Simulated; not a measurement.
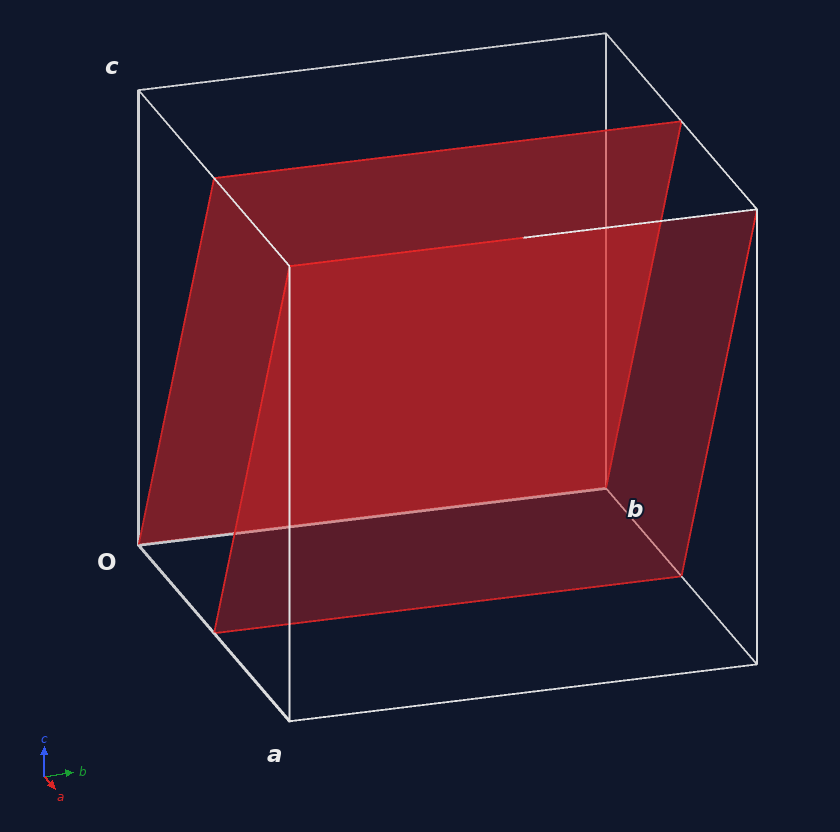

Crystal: C, the end point of a relaxation with the program, DFT PBEsol, scalar-relativistic, plane waves, PAW. Every member of one family of equally spaced planes, hx + ky + lz = a whole number, that cuts the unit cell is shaded (one member passes through the origin O). Symmetry computed with spglib at a tolerance of 0.002 Å; standard conventional cell.

a = 3.554 Å, b = 3.554 Å, c = 3.554 Å, α = 90.00°, β = 90.00°, γ = 90.00°.

Question: Index the planes.

Answer: (2 0 −1); the opposite sign names the same planes. The member next to the origin meets the axes a at 1/2, b never, c at −1.

Question: What is the spacing?

Answer: d = 1.589 Å.

Question: The space group is Fd-3m, No. 227, origin choice 1. How many reflections hkl are equivalent to this one (itself included), and does it occur?

Answer: 24 reflections are equivalent in the Laue class m-3m. The reflection is systematically absent, by the centring.

The PBEsol elastic-constant run behind this (2 atoms in its input) needed 7.4 s of wall time on one thread of Intel Xeon Platinum 8559C (Emerald Rapids), with a peak memory of 0.38 GiB. The host was shared, so the time is rough. The program was a development build.
